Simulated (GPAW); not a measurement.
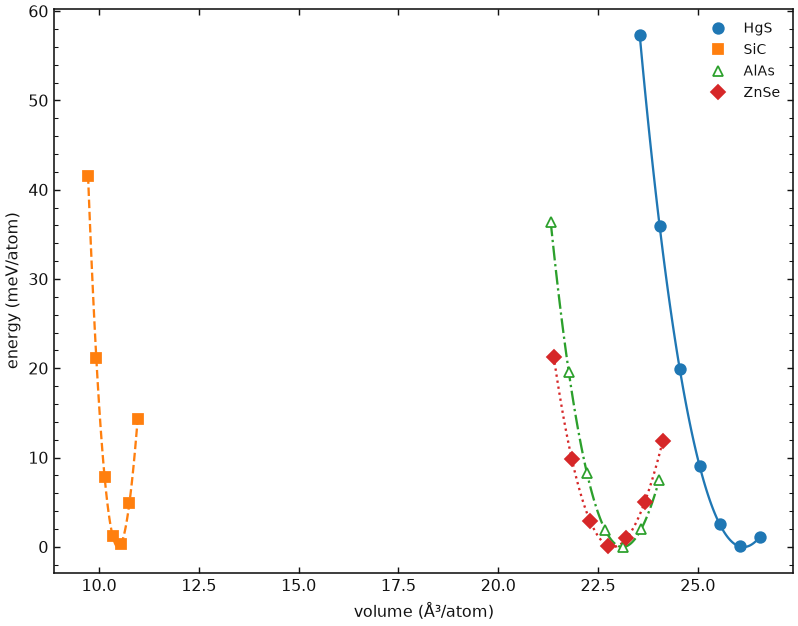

How it was computed, with GPAW 26.7.0: PAW DFT in plane waves, on a grid or in atomic orbitals, no spin polarisation; energies at scaled volumes of the given cell, shape and fractions fixed, counted from the fit's minimum, third-order Birch-Murnaghan fit. Level: C09-vdW.

occupations Fermi–Dirac; smearing width 0.05 eV; potentials GPAW PAW data sets (gpaw data 1.2.1).

Figure. Energy against volume, with one curve for each compound, for AlAs, HgS, SiC and ZnSe (all in space group F-43m (No. 216)).

Settings that differ: HgS: wave cutoff 600 eV, k mesh 6×6×6; SiC: wave cutoff 800 eV, k mesh 10×10×10; AlAs: wave cutoff 600 eV, k mesh 8×8×8; ZnSe: wave cutoff 600 eV, k mesh 7×7×7.

The fitted equilibrium volumes, smallest first, are SiC 10.479, ZnSe 22.873, AlAs 23.117, HgS 26.143 Å³/atom. The fitted bulk moduli, smallest first, are HgS 58.2, ZnSe 62.1, AlAs 71.3, SiC 217.4 GPa.

Caveats: spin-orbit coupling left out, heavy elements (HgS).

Run times: 4 timed runs behind this (C09-vdW equation of state; inputs of 2 atoms) took 56 to 77 s of wall time each, on one thread of Arm Neoverse V1 or Arm Neoverse V2. The hosts were shared, so the times are rough.
